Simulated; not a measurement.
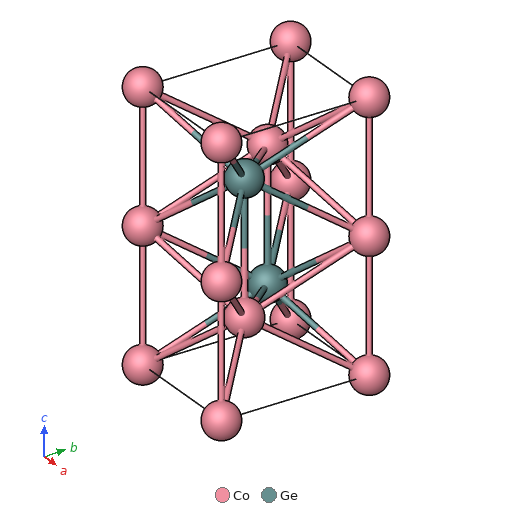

System: Co₂Ge, space group P6_3/mmc (No. 194). The picture shows the cell.

The given structure:
```yaml
crystal:
  lattice:
    - [3.94742, 0.00000, 0.00000]
    - [-1.97371, 3.41856, 0.00000]
    - [0.00000, 0.00000, 4.93151]
  atoms:
    - { symbol: Co, position: [0.66667, 0.33333, 0.25000] }
    - { symbol: Co, position: [0.00000, 0.00000, 0.50000] }
    - { symbol: Co, position: [0.00000, 0.00000, 0.00000] }
    - { symbol: Co, position: [0.33333, 0.66667, 0.75000] }
    - { symbol: Ge, position: [0.33333, 0.66667, 0.25000] }
    - { symbol: Ge, position: [0.66667, 0.33333, 0.75000] }
```

Computed with an electronic-structure code: deformation of a crystal at fixed volume, lengths along the axis scaled against those across it, fractional coordinates fixed, by plane-wave density functional theory with PAW datasets, free energies less that of the undisturbed cell, pressure positive in compression; scalar-relativistic. Level: PBEsol, no spin polarisation.

- wave cutoff: 420 eV
- k mesh: 18×18×12
- occupations: Gaussian
- smearing width: 0.15 eV
- k shift: (0, 0, 0) (mesh steps)
- start: relaxed
- path: axial
- axis direction: (0, 0, 1) (Cartesian unit vector)

What does the calculation give for the energy change and pressure against relative axial ratio? The relative axial ratio takes the values 0.85, 0.92, 0.96, 1.00, 1.10, 1.20.

The energy change is 217 meV/atom at relative axial ratio 0.85 and 220 meV/atom at 1.20; the lowest computed point is at relative axial ratio 1.00 (0 meV/atom), and no other minimum shows among the points. The pressure goes from 5.5 GPa at relative axial ratio 0.85 to 12.7 GPa at 1.20, not monotonically, with a low of −0.3 GPa at 0.96, and changes sign near 0.94 and 0.99.

| axial ratio relative to the start | energy change (meV/atom) | pressure (GPa) |
| --- | --- | --- |
| 0.85 | 217 | 5.5 |
| 0.92 | 56 | 0.5 |
| 0.96 | 13 | −0.3 |
| 1.00 | 0 | 0.1 |
| 1.10 | 65 | 4.8 |
| 1.20 | 220 | 12.7 |

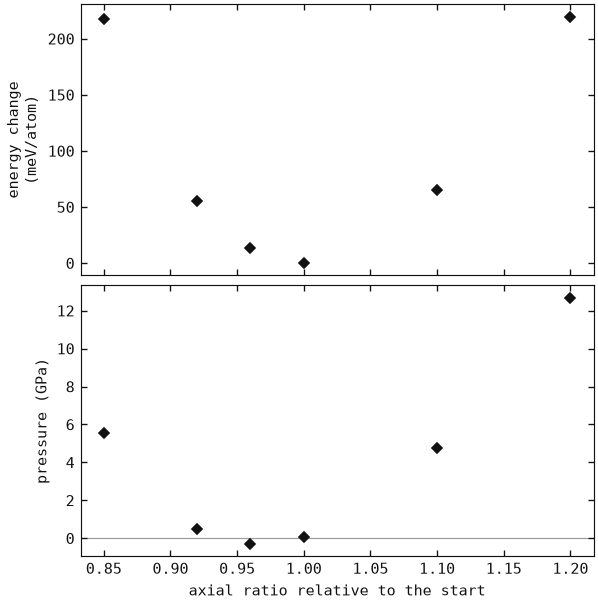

Note: no spin polarisation, a magnetic state may lie lower; the atomic fractions, and in a volume scan the shape, are frozen while scaling, which makes layered, chain and framework solids too stiff.

Run times: 6 of the runs behind this (PBEsol single point; inputs of 6 atoms) took 24 to 27 s of wall time each (median 26 s), on one thread of Intel Xeon 6975P-C (Granite Rapids). Launch command: `dft run input.yaml --threads 1 --pin off --max-ram 2560MiB --backend cpu --events-out ev --progress --plain --runs-dir out`. The hosts were shared with other jobs. The program was a development build.
